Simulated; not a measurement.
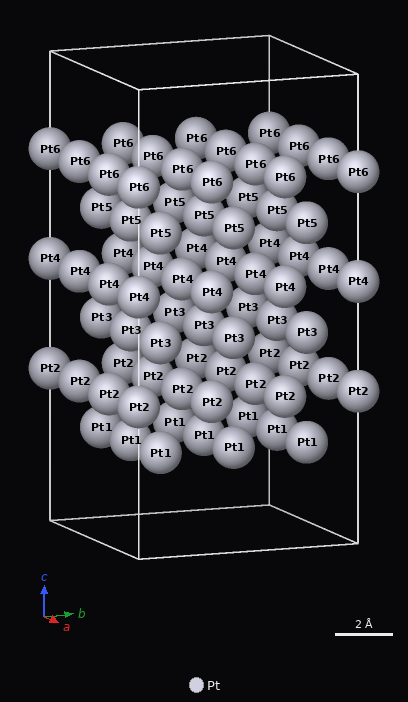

**Figure 1.** The structure as given in the input (spheres-only view of the 3 × 3 repeat of the cell, with the vacuum cut short, seen slightly off an axis; atoms are numbered from 1 in the order of the input). An atom can appear more than once, as a periodic image.

**What a change does: single-point calculation on Pt**

System: Pt (slab, 6 atoms in the cell).
Method of run 1: DFT r2SCAN, scalar-relativistic, plane waves, PAW, no spin polarisation.

The structure derives from an entry of the Crystallography Open Database. Text and figures count atoms from 1; the logs count them from 0 in places.

**Input file, run 1**
```yaml
crystal:
  lattice:
    - [2.7861568204, 0.0, 0.0]
    - [0.0, 2.7861568204, 0.0]
    - [0.0, 0.0, 24.8505519057]
  atoms:
    - { symbol: Pt, position: [0.5, 0.5, 0.3018041623] }
    - { symbol: Pt, position: [0.0, 0.0, 0.3810824974] }
    - { symbol: Pt, position: [0.5, 0.5, 0.4603608325] }
    - { symbol: Pt, position: [0.0, 0.0, 0.5396391675] }
    - { symbol: Pt, position: [0.5, 0.5, 0.6189175026] }
    - { symbol: Pt, position: [0.0, 0.0, 0.6981958377] }
basis:
  ecutwfc: 500
kpoints:
  mp_grid: { grid: [12, 12, 1] }
hamiltonian:
  xc: r2scan
scf:
  occupations: { method: gaussian, width: 0.1 }
output:
  forces: true
  stress: true
  eigenvalues: true
  write_density: true
  write_potential: true
  elf: true
  volumetric_format: npy
efield:
  axis: 3
  dipole_correction: true
  ramp_width: 0.04
```

Launched with:
```bash
dft run input.yaml --threads 2 --pin off --max-ram 5120MiB --backend cpu --events-out ev --progress --plain --runs-dir out
```

Hardware: 2 threads of Intel Xeon (Sapphire Rapids), 192 GiB of memory available, shared host.

**Output, shortened to warnings, some set-up lines, iterations and results (run 1)**
```
WARN: The output density's exchange-correlation potential varies sharply where the density is thin. Do not read a vacuum level from v_tot or v_xc, or from such a field of the output density. On a cell that repeats whose density bears no net charge and no dipole along the vacuum's axis use v_es (v_loc + v_h of the components); under efield.dipole_correction with no amplitude use v_es + v_field, …
Basis set: ecut = 500 eV, 4827 PW (Γ), exchange–correlation on 96×96×768 points (64 copies of the dense FFT grid, shifted against one another)
Symmetry: 8 space group operations
k-points: 28 of 144
Initial density: superposition of atomic densities (neutral atoms: chi_scale 0, normalization atom), corrected by the library's trained network
[...]
SCF iter   1: F=—  HF=-75218.838122 eV  |F-HF|=—  |Δ(HF+E_count)|=         —  Δρ=1.98e-2  dr2=6.67e0  dr2_τ=1.36e-1  ethr=1.77e-3  p=0.000 e·Å  D=3.11e-13 V/Å  ΔV_dip=-0.00 …
SCF iter   2: F=—  HF=-75218.787135 eV  |F-HF|=—  |Δ(HF+E_count)|=   5.10e-2  Δρ=9.05e-3  dr2=1.58e-1  dr2_τ=6.91e-2  ethr=1.77e-3  p=0.000 e·Å  D=3.00e-6 V/Å  ΔV_dip=-0.00 …
SCF iter   3: F=—  HF=-75218.762372 eV  |F-HF|=—  |Δ(HF+E_count)|=   2.48e-2  Δρ=3.90e-3  dr2=6.77e-2  dr2_τ=9.75e-3  ethr=1.46e-4  p=0.000 e·Å  D=1.22e-6 V/Å  ΔV_dip=-0.00 …
SCF iter   4: F=—  HF=-75218.750645 eV  |F-HF|=—  |Δ(HF+E_count)|=   1.17e-2  Δρ=5.95e-4  dr2=2.10e-3  dr2_τ=1.15e-4  ethr=6.26e-5  p=0.000 e·Å  D=5.19e-7 V/Å  ΔV_dip=-0.00 …
SCF iter   5: F=—  HF=-75218.750455 eV  |F-HF|=—  |Δ(HF+E_count)|=   1.90e-4  Δρ=2.41e-4  dr2=1.33e-4  dr2_τ=1.01e-5  ethr=1.94e-6  p=0.000 e·Å  D=4.88e-7 V/Å  ΔV_dip=-0.00 …
SCF iter   6: F=—  HF=-75218.750561 eV  |F-HF|=—  |Δ(HF+E_count)|=   1.06e-4  Δρ=5.67e-5  dr2=9.29e-6  dr2_τ=5.33e-7  ethr=1.24e-7  p=0.000 e·Å  D=3.41e-7 V/Å  ΔV_dip=-0.00 …
SCF iter   7: F=—  HF=-75218.750978 eV  |F-HF|=—  |Δ(HF+E_count)|=   4.17e-4  Δρ=2.21e-5  dr2=1.52e-6  dr2_τ=7.69e-8  ethr=8.60e-9  p=0.000 e·Å  D=9.57e-9 V/Å  ΔV_dip=-0.00 …
SCF iter   8: F=—  HF=-75218.750978 eV  |F-HF|=—  |Δ(HF+E_count)|=   3.79e-7  Δρ=8.68e-6  dr2=3.75e-7  dr2_τ=1.42e-8  ethr=1.41e-9  p=0.000 e·Å  D=1.57e-8 V/Å  ΔV_dip=-0.00 …
SCF iter   9: F=-75218.750978 eV  HF=-75218.750978 eV  |F-HF|=5.57e-8  |Δ(HF+E_count)|=   2.44e-8  Δρ=4.07e-6  dr2=7.05e-8  dr2_τ=1.70e-9  ethr=9.26e-11  p=-0.000 e·Å  …
SCF 1 converged in 9 iterations: F = -75218.750978 eV  dr2 = 7.05e-8
WARN: The output density's exchange-correlation potential varies sharply where the density is thin. Do not read a vacuum level from v_tot or v_xc, or from such a field of the output density. On a cell that repeats whose density bears no net charge and no dipole along the vacuum's axis use v_es …
SCF converged after 9 iterations
Free energy (F): -75218.750978 eV
Harris-Foulkes:  -75218.750978 eV  (|F-HF|=5.57e-8)
Internal energy: -75218.702220 eV  (E = F + TS)
E sigma→0 (E₀):  -75218.726599 eV
Entropy (-TS):   -0.048759 eV (-8.126 meV/atom)
Fermi energy:    7.747336 eV
Dipole field:    D = 0.000001 V/Å  (p = 0.000001 e·Å, saw-weighted, corrected)
Work function:   Φ+ = 5.7257 eV   Φ− = 5.7257 eV
[...]
```

The input of run 2 differs as follows (lines with − go, lines with + come):
```diff
-  ecutwfc: 500
+  ecutwfc: 420
-  xc: r2scan
+  xc: pbesol
```

How does run 2 compare with run 1?

The total energies belong to different methods, so their difference says nothing on which is more stable or more accurate. The largest force goes from 0.335 to 0.564 eV/Å. The work function goes from 5.73 to 5.79 eV. The functional changes from r2SCAN to PBEsol. The SCF takes 10 iterations against 9. The plane waves at Γ go from 4827 to 3839.

**Output, shortened to warnings, some set-up lines, iterations and results (run 2)**
```
WARN: The output density's exchange-correlation potential varies sharply where the density is thin. Do not read a vacuum level from v_tot or v_xc, or from such a field of the output density. On a cell that repeats whose density bears no net charge and no dipole along the vacuum's axis use v_es (v_loc + v_h of the components); under efield.dipole_correction with no amplitude use v_es + v_field, …
Basis set: ecut = 420 eV, 3839 PW (Γ), exchange–correlation on 40×40×360 points (8 copies of the dense FFT grid, shifted against one another)
Symmetry: 8 space group operations
k-points: 28 of 144
Initial density: superposition of atomic densities (neutral atoms: chi_scale 0, normalization atom), corrected by the library's trained network
[...]
SCF iter   1: F=—  HF=-74300.852511 eV  |F-HF|=—  |Δ(HF+E_count)|=         —  Δρ=1.83e-2  dr2=7.90e0  ethr=1.77e-3  p=0.000 e·Å  D=1.51e-13 V/Å  ΔV_dip=-0.00 eV  …
SCF iter   2: F=—  HF=-74300.711786 eV  |F-HF|=—  |Δ(HF+E_count)|=   1.41e-1  Δρ=5.77e-3  dr2=2.02e-1  ethr=1.77e-3  p=-0.000 e·Å  D=-5.74e-5 V/Å  ΔV_dip=0.00 eV  …
SCF iter   3: F=—  HF=-74300.708902 eV  |F-HF|=—  |Δ(HF+E_count)|=   2.88e-3  Δρ=3.04e-3  dr2=5.24e-2  ethr=1.87e-4  p=0.000 e·Å  D=2.74e-5 V/Å  ΔV_dip=-0.00 eV  …
SCF iter   4: F=—  HF=-74300.702947 eV  |F-HF|=—  |Δ(HF+E_count)|=   5.95e-3  Δρ=4.51e-4  dr2=1.68e-3  ethr=4.85e-5  p=-0.000 e·Å  D=-8.91e-6 V/Å  ΔV_dip=0.00 eV  …
SCF iter   5: F=—  HF=-74300.702875 eV  |F-HF|=—  |Δ(HF+E_count)|=   7.27e-5  Δρ=1.56e-4  dr2=1.04e-4  ethr=1.56e-6  p=-0.000 e·Å  D=-2.12e-7 V/Å  ΔV_dip=0.00 eV  …
SCF iter   6: F=—  HF=-74300.702884 eV  |F-HF|=—  |Δ(HF+E_count)|=   9.46e-6  Δρ=5.14e-5  dr2=3.63e-5  ethr=9.65e-8  p=-0.000 e·Å  D=-5.09e-7 V/Å  ΔV_dip=0.00 eV  …
SCF iter   7: F=—  HF=-74300.702578 eV  |F-HF|=—  |Δ(HF+E_count)|=   3.06e-4  Δρ=1.62e-5  dr2=1.34e-6  ethr=3.36e-8  p=-0.000 e·Å  D=-6.28e-8 V/Å  ΔV_dip=0.00 eV  …
SCF iter   8: F=—  HF=-74300.702578 eV  |F-HF|=—  |Δ(HF+E_count)|=   2.05e-7  Δρ=9.84e-6  dr2=7.21e-7  ethr=9.26e-11  p=-0.000 e·Å  D=-1.21e-7 V/Å  ΔV_dip=0.00 eV  …
SCF iter   9: F=—  HF=-74300.702578 eV  |F-HF|=—  |Δ(HF+E_count)|=  8.73e-11  Δρ=4.22e-6  dr2=2.09e-7  ethr=6.67e-10  p=-0.000 e·Å  D=-4.32e-8 V/Å  ΔV_dip=0.00 eV  …
SCF iter  10: F=-74300.702578 eV  HF=-74300.702578 eV  |F-HF|=9.98e-9  |Δ(HF+E_count)|=   3.98e-8  Δρ=1.18e-6  dr2=5.29e-9  ethr=9.26e-11  p=-0.000 e·Å  D=-2.27e-8 V/Å  …
SCF 1 converged in 10 iterations: F = -74300.702578 eV  dr2 = 5.29e-9
WARN: The output density's exchange-correlation potential varies sharply where the density is thin. Do not read a vacuum level from v_tot or v_xc, or from such a field of the output density. On a cell that repeats whose density bears no net charge and no dipole along the vacuum's axis use v_es …
SCF converged after 10 iterations
Free energy (F): -74300.702578 eV
Harris-Foulkes:  -74300.702578 eV  (|F-HF|=9.98e-9)
Internal energy: -74300.648259 eV  (E = F + TS)
E sigma→0 (E₀):  -74300.675419 eV
Entropy (-TS):   -0.054319 eV (-9.053 meV/atom)
Fermi energy:    7.770001 eV
Dipole field:    D = 0.000003 V/Å  (p = 0.000003 e·Å, saw-weighted, corrected)
Work function:   Φ+ = 5.7860 eV   Φ− = 5.7861 eV
[...]
```

**The two runs side by side**

```tsv
quantity	run 1	run 2
outcome	converged	converged
free energy per atom (eV)	−12536.4585	−12383.4504
energy per atom, smearing taken to zero (eV)	−12536.4544	−12383.4459
gap on the mesh (eV)	0.00	0.00
work function (eV)	5.73	5.79
largest force (eV/Å)	0.335	0.564
SCF iterations	9	10
irreducible k-points	28	28
plane waves at Γ	4827	3839
wall time (shared host)	39 s	33 s
```

For both runs: Warnings: the exchange-correlation potential is rough where the density is thin. Spin–orbit coupling is left out, which matters for Pt.
